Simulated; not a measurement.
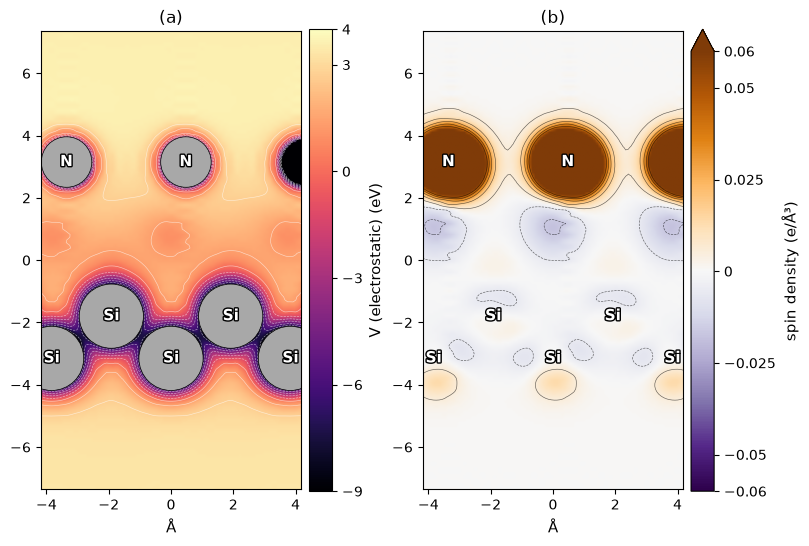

The picture shows: Si$_{4}$N (slab). (a) electrostatic potential (local pseudopotential plus Hartree) felt by an electron; (b) spin density (up minus down) on the (100) plane of the calculation cell, a cut from vacuum to vacuum. Grey discs cover the atomic cores in the potential map.

A point of a scan over the structure, not its minimum; not relaxed (largest force 1.3 eV/Å); PAW files of the earlier set (soft_1); spin-polarised.

Theory: DFT PBE+D3(BJ), scalar-relativistic, plane waves, PAW.

The density is the valence pseudo-density of a PAW calculation; it isn't the true density close to the nuclei.

**Describe what can be read from this map.**

- The plane passes through Si and N nuclei.
- The largest spin moments sit on N: +2.3 μB in one cell of 5 atoms, with smaller moments on other sites: Si (up to −0.16 μB): a single local moment. The cell of the calculation (5 atoms) carries 1.9 μB of net spin moment.
- Outside the cores the potential energy rises away from the atoms and is highest in the vacuum; its zero is arbitrary.

**Does the calculation make it a metal, or give it a gap?**

It is gapless in this calculation (a metal or semimetal).

Cost: the PBE+D3(BJ) single point behind this (5 atoms in its input) took 27 s of wall time on one thread of Arm Neoverse V2, with a peak memory of 0.47 GiB. The command was `dft run input.yaml --threads 1 --pin off --max-ram 3072MiB --backend cpu --events-out ev --progress --plain --runs-dir out`. The host was shared, so the time is rough. The program was a development build.
